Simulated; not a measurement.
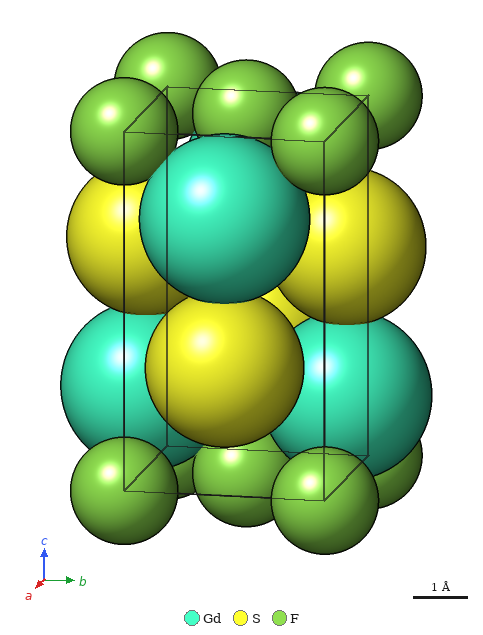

We look at a space-filling model of the crystal slightly off an axis. Lines trace the edges of the conventional unit cell.

GdSF, PbFCl type, space group P4/nmm (No. 129), a = 3.849 Å, b = 3.849 Å, c = 6.916 Å, α = 90.00°, β = 90.00°, γ = 90.00°. The structure was taken from a structure as deposited in the Crystallography Open Database. Earlier steps of the study may have refined or changed the cell and positions. It went into a calculation with the program.

This one geometry was computed with an electronic-structure code (DFT, plane waves, PAW) at four levels of theory: PBE with spin-orbit coupling, PBEsol, r2SCAN and LDA.

### Which level gives the highest pressure at this volume, and what does that say about its equilibrium volume?

Highest: PBE with spin-orbit coupling (-0.1 GPa), which points to the largest equilibrium volume. Lowest, with the smallest volume: LDA (-8.1 GPa). Levels within 0.5 GPa of each other can't be told apart.

### How does the band gap change with the level of theory?

LDA: a gap of 0.92 eV on the k-mesh; PBEsol: a gap of 1.02 eV on the k-mesh; PBE with spin-orbit coupling: a gap of 1.02 eV on the k-mesh; r2SCAN: a gap of 1.43 eV on the k-mesh.

### Collect the results in a table.

| level | cutoff (eV) | k-mesh of the run's cell | gap (eV) | pressure (GPa) | absolute moment (μB/atom) |
| --- | --- | --- | --- | --- | --- |
| PBE with spin-orbit coupling | 420 | 8×8×4 | 1.02 | -0.1 | 2.32 |
| PBEsol | 420 | 8×8×4 | 1.02 | -4.7 | 2.34 |
| r2SCAN | 500 | 8×8×4 | 1.43 | -1.7 | 2.37 |
| LDA | 420 | 8×8×4 | 0.92 | -8.1 | 2.34 |

Gaps are taken on the k-mesh or band path of each run.

Wall times with 6 atoms in the input: LDA single point, 7.2 s; PBEsol single point, 7.3 s; r2SCAN single point, 31 s; PBE single point with spin-orbit coupling, 2.6 min. They ran on 4 threads of Arm Neoverse V2. Launch command: `dft run input.yaml --threads 4 --pin off --max-ram 8192MiB --backend cpu --events-out ev --progress --plain --runs-dir out`. The times give a sense of scale, and aren't a controlled comparison. The hosts were shared, so the times are rough. The program was a development build.
